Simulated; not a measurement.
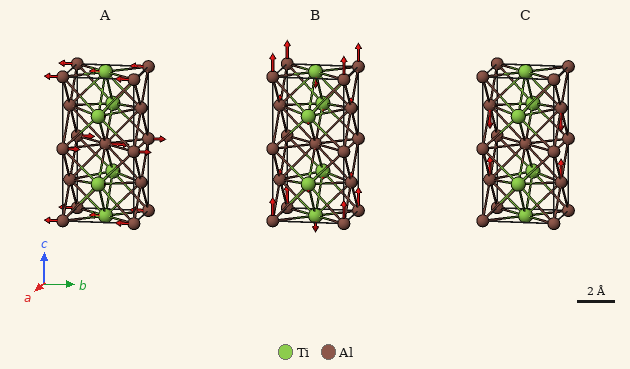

Modes of solid Ti₃Al₅, space group Pmmm (No. 47), at the zone centre. Displacements are drawn as red arrows; their common scale and sign are arbitrary. The picture is a ball-and-stick view of the cell of the calculation, seen slightly off an axis.

Computed with an electronic-structure code, DFT PBEsol, scalar-relativistic, plane waves, PAW.

The frequencies depend somewhat on the k-mesh and the smearing.

Which are infrared-active and which Raman-active?

A is B₂u, infrared-active by symmetry (192 cm⁻¹). B is B₁u, infrared-active by symmetry (250 cm⁻¹). C is A_g, Raman-active by symmetry (274 cm⁻¹). The crystal has a centre of inversion, so no mode is both. In a metal the free carriers screen the infrared response.

Cost: a run of the PBEsol phonon calculation behind this took 4.4 min of wall time on 4 threads of Intel Xeon Platinum 8488C (Sapphire Rapids), with a peak memory of 2.5 GiB. The host was shared, so the time is rough. The program was a development build.
